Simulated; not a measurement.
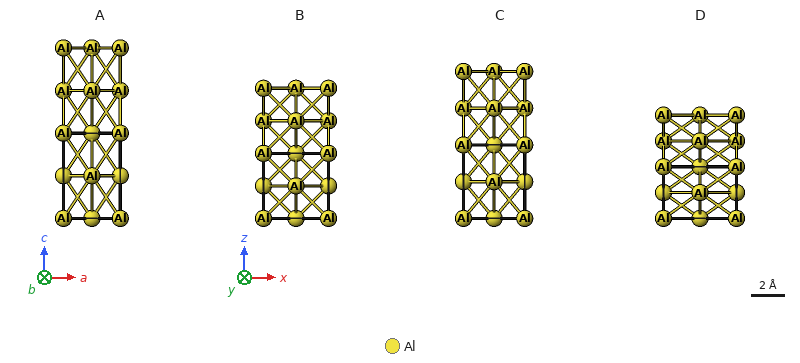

A scan of a crystal of Al (Fm-3m): the ratio of the cell's length along z to its lengths across, counted as 1 for the reference, is changed at fixed volume (a tetragonal or Bain path), with the atoms kept at their fractional coordinates. x, y and z are the Cartesian axes of the input. Style: ball-and-stick. Shown: the conventional cell (4 times the calculation's cell), repeated 1 × 2 × 2 with one cell outlined, along the b axis. Lengths and directions refer to the drawn axes.

All numbers below come from DFT PBE+D3(BJ), scalar-relativistic, plane waves, PAW. (plane-wave cutoff 420 eV; k-point mesh 22 × 22 × 22; occupations gaussian; smearing width 0.15 eV; no spin polarisation). Energies (free energies at the smearing named) are counted from the cell as listed in its source, which wasn't relaxed.

Question: Order these geometries by energy, lowest first.

Answer: Lowest first: B (the relative ratio 1.00, 0 meV/atom), C (the relative ratio 1.20, 71 meV/atom), D (the relative ratio 0.707, 98 meV/atom), A (the relative ratio 1.50, 426 meV/atom). Over the whole scan: the lowest computed point lies at the relative ratio 1.00 (0 meV/atom). At the ends of the scan the energy is 91 meV/atom (0.65) and 426 meV/atom (1.50). The unrelaxed reference is under a pressure of −3.7 GPa. The distortion takes the space group from Fm-3m to I4/mmm, except for Im-3m at 0.707. At the relative ratio 1.50 the cell of the drawing goes a 4.048 → 3.536 Å, b 4.048 → 3.536 Å, c 4.048 → 5.304 Å.

Run times: 13 of the runs behind this (PBE+D3(BJ) single point) took 1.2 to 3.6 s of wall time each (median 3.1 s), on one thread (processor not recorded). The program was a development build.
